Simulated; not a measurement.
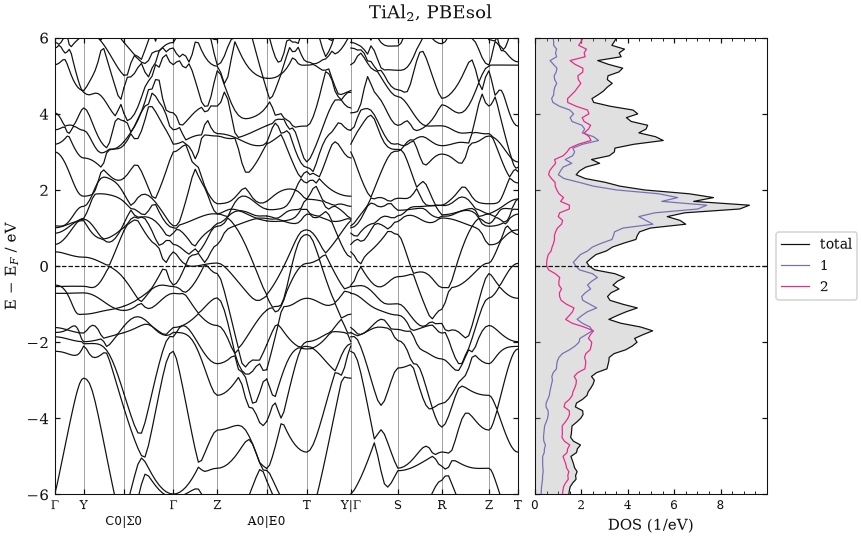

Band structure and density of states. Energies are counted from the Fermi level. The partial curves are projected on Löwdin-orthogonalised atomic shells.

Calculation on TiAl2, space group Cmmm (No. 65), 6 atoms in the cell.

DFT PBEsol, scalar-relativistic, plane waves, PAW, no spin polarisation, 10×10×10 k mesh, 420 eV cutoff, Gaussian smearing of 0.1 eV.

Q: Assign each number in the legend. The candidates: Al, Ti.

A: 1 is Ti; 2 is Al.

Q: Is there a gap at the Fermi level?

A: A metal: 3 bands cross the Fermi level along this path.

Cost: a run of the PBEsol single point behind this took 2.5 min of wall time on one thread of AMD EPYC 7R43 (Zen 3). Shared host; development build.
